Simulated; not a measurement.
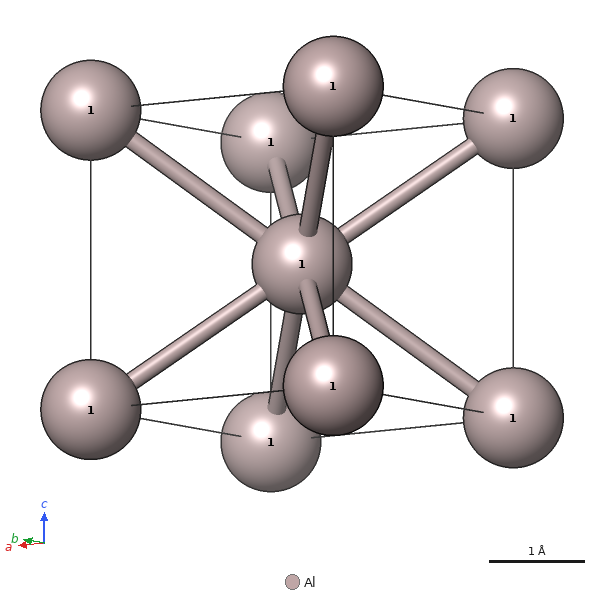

Reference structure: solid Al (set up in Im-3m). The picture is a ball-and-stick view of the conventional cell (2 times the calculation's cell), seen from a free direction. Lengths and directions refer to the drawn axes.

These are results of DFT r2SCAN, scalar-relativistic, plane waves, PAW, not measurements. (plane-wave cutoff 500 eV; k-point mesh 18 × 18 × 18; occupations gaussian; smearing width 0.1 eV; no spin polarisation)

Now this is done to it. All lengths are scaled by +1.0 % (volume +3.0 %), the atoms keeping their fractional coordinates. No relaxation follows.

Input
```yaml
crystal:
  lattice:
    - [-1.6101554298, 1.6101554298, 1.6101554298]
    - [1.6101554298, -1.6101554298, 1.6101554298]
    - [1.6101554298, 1.6101554298, -1.6101554298]
  atoms:
    - { symbol: Al, position: [0.0, 0.0, 0.0] }
basis:
  ecutwfc: 500
kpoints:
  mp_grid: { grid: [18, 18, 18] }
hamiltonian:
  xc: r2scan
scf:
  occupations: { method: gaussian, width: 0.1 }
output:
  forces: true
  stress: true
  eigenvalues: true
```

Command:
```bash
dft run input.yaml --threads 1 --pin off --max-ram 2560MiB --backend cpu --events-out ev --progress --plain --runs-dir out
```

**What is the effect?**

Some distances before and after: Al–Al 2.762 → 2.789 Å. The space group stays Im-3m (No. 229). The energy rises by 3.5 meV per atom. Pressure: 0.0 GPa before, −2.3 GPa after. All forces vanish by symmetry. It is metallic before and after.

Wall-clock times: r2SCAN single point, 2.3 s; r2SCAN cell relaxation, 7 s. They ran on one thread of Intel Xeon Platinum 8488C (Sapphire Rapids). This isn't a like-for-like benchmark. The hosts were shared with other jobs. The program was a development build.
